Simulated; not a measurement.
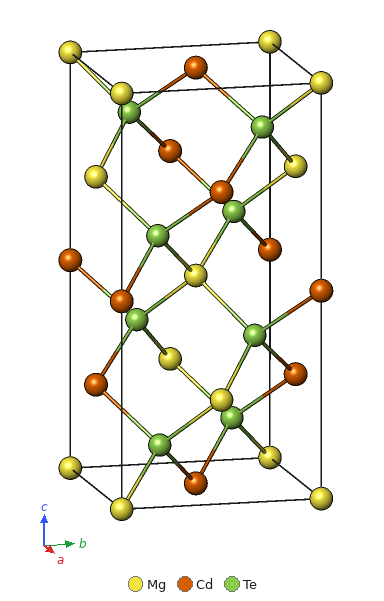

An orthographic ball-and-stick view of the structure, slightly off an axis. The edges of the conventional unit cell are marked.

Bonds are drawn for Cd–Te up to 3.67 Å, Mg–Te up to 3.63 Å (cut-off distances).

The composition is MgCdTe2.

### Structure type?

Chalcopyrite.

### Describe the environment of the Mg atoms.

Four Te in a tetrahedral arrangement.

### What kind of network do the bonds form?

The bonds build a three-dimensional framework.

It goes back to a structure listed in the Materials Project. The cell was then strained or its atoms displaced on purpose. An electronic-structure calculation with the program was run on it.

Time and hardware: the PBE single point behind this (8 atoms in its input) took 90 s of wall time on one thread of Arm Neoverse V2, with a peak memory of 0.91 GiB. The host was shared, so the time is rough. The program was a development build.
